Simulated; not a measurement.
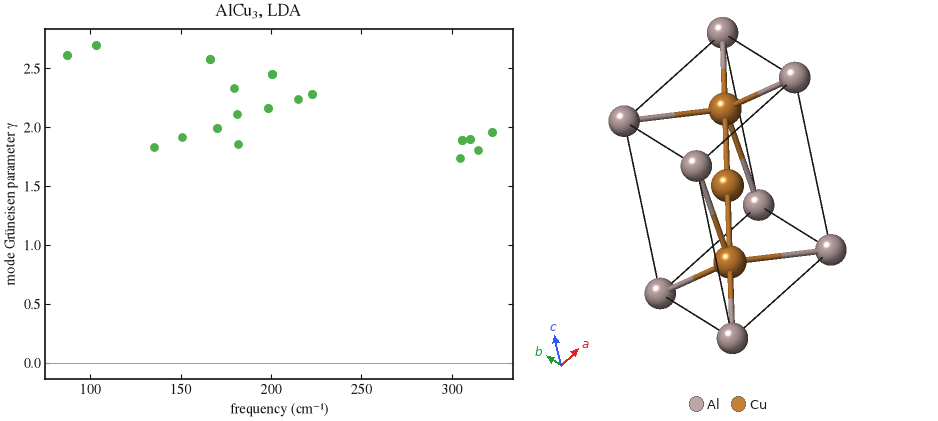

The figure shows the mode Grüneisen parameters against frequency for AlCu₃, space group Fm-3m (No. 225). The cell is drawn beside the plot.

Structure:
```xyz
4
Lattice="0.0000 2.8500 2.8500 2.8500 0.0000 2.8500 2.8500 2.8500 0.0000" Properties=species:S:1:pos:R:3 pbc="T T T"
Al    0.0000    0.0000    0.0000
Cu    2.8500    2.8500    2.8500
Cu    1.4250    1.4250    1.4250
Cu    4.2750    4.2750    4.2750
```

Computed with an electronic-structure code: mode Grüneisen parameters, minus d ln(frequency) over d ln(volume), from cells at 0.98 and 1.02 times the rest volume with shape and atoms relaxed, modes matched by rank; plane waves with PAW datasets, Γ-centred k mesh. Level: LDA, no spin polarisation.

wave cutoff 420 eV; k mesh 12×12×12; occupations Fermi–Dirac; smearing width 0.15 eV; phonon method linear response; q mesh 2×2×2.

What range do the mode Grüneisen parameters cover, and does any mode soften under pressure?

Answer. They run from 1.74 to 2.70; none is negative, so every mode shown stiffens under compression.

Limits of the calculation: levels loosely converged; metal sensitive to the k mesh; phonon interpolation lacks quadrupole term; vibrations at or below zero.

Timing: 6 timed runs behind this took 4.4 s to 6.5 min of wall time each (median 2.4 min), on 1 to 2 threads of various AMD EPYC and Intel Xeon processors. The hosts were shared, and the program was a development build.
